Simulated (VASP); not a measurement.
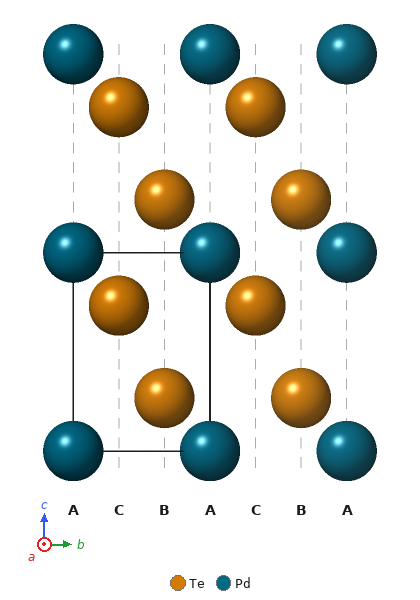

The picture looks along a close-packed row of the hexagonal mesh; c points upwards. The dashed lines mark the three columns A (0, 0), B (1/3, 2/3) and C (2/3, 1/3). The sequence starts with the first layer at or above the cell's origin.

The compound is Te2Pd, taken as the end point of a relaxation with VASP Kohn-Sham DFT of a periodic cell, LDA, VASP PAW LDA potentials, recommended (VASP 6.6.1).

Q: Give the sequence of layers in one repeat, with element and column.

A: Pd(A) – Te(B) – Te(C) (three layers in 5.04 Å).

Q: How are the Te layers alone stacked?

A: Te layers alone: BC, the hexagonal type.

Q: Which positions between or in the Te layers do the other atoms fill?

A: Pd: one octahedral site (per hexagonal cell). One of the two gaps between Te layers is empty, 2.35 Å wide.

Q: What short polytype symbol fits?

A: Polytype symbol 1T, the symbol of a layered MX2 polytype (number of slabs in the repeat and lattice).

The LDA cell relaxation behind this (3 atoms in its input) took 3.7 min of wall time on one MPI rank of AMD EPYC 9R14 (Zen 4). Command: `mpirun -np 1 vasp_std > vasp.out`. The host was shared, so the time is rough.
